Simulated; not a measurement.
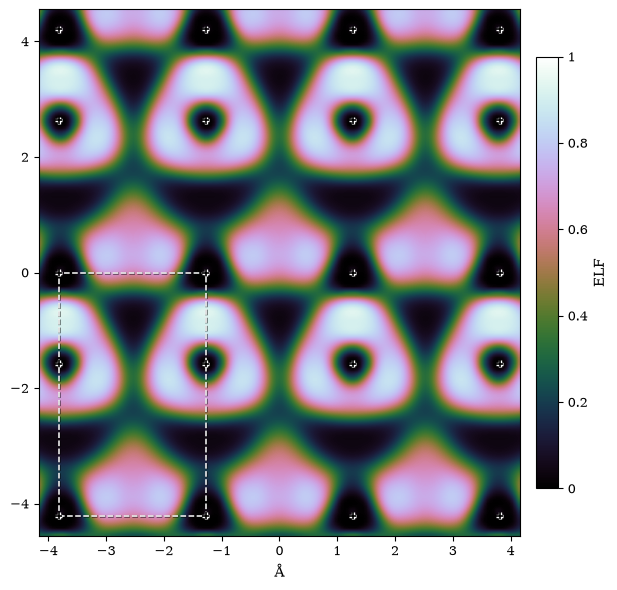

The ELF on a plane through atoms (crosses mark nuclei in the plane).

Method: DFT r2SCAN, scalar-relativistic, plane waves, PAW.

Candidates:
A. MnPt, a = 3.05 Å, b = 3.05 Å, c = 3.55 Å, α = 90.00°, β = 90.00°, γ = 90.00°. Space group P4/mmm; changed on purpose from its base cell (volume × 1.10, shape and atoms relaxed); computed pressure about −13 GPa in this cell; spin-polarised.
B. AlN, a = 3.11 Å, b = 3.11 Å, c = 4.98 Å, α = 90.00°, β = 90.00°, γ = 120.00°. Space group P6₃mc; changed on purpose from its base cell (all atoms moved at random, sigma 0.25 A a component, cell strained at random, sigma 0.01; relaxed back).
C. BN, a = 2.54 Å, b = 2.54 Å, c = 4.21 Å, α = 90.00°, β = 90.00°, γ = 120.00°. Space group P6₃mc; a cell that goes back to a database of computed crystals (as listed there, or changed since), not necessarily the ambient phase.

Question: Which candidate gave the map?

Answer: Candidate C: BN on the (010) plane of the conventional cell, which holds B and N. B–N (1.58 Å): the ELF peaks at about 0.95 between the atoms; a polar covalent bond.

Wall-clock times: r2SCAN cell relaxation (2 runs, 4 atoms), 15 s to 3.6 min each; r2SCAN fixed-volume relaxation (2 atoms), 3.4 min. They ran on one thread of various Arm Neoverse and Intel Xeon processors. The times give a sense of scale, and aren't a controlled comparison. The hosts were shared, and the program was a development build.
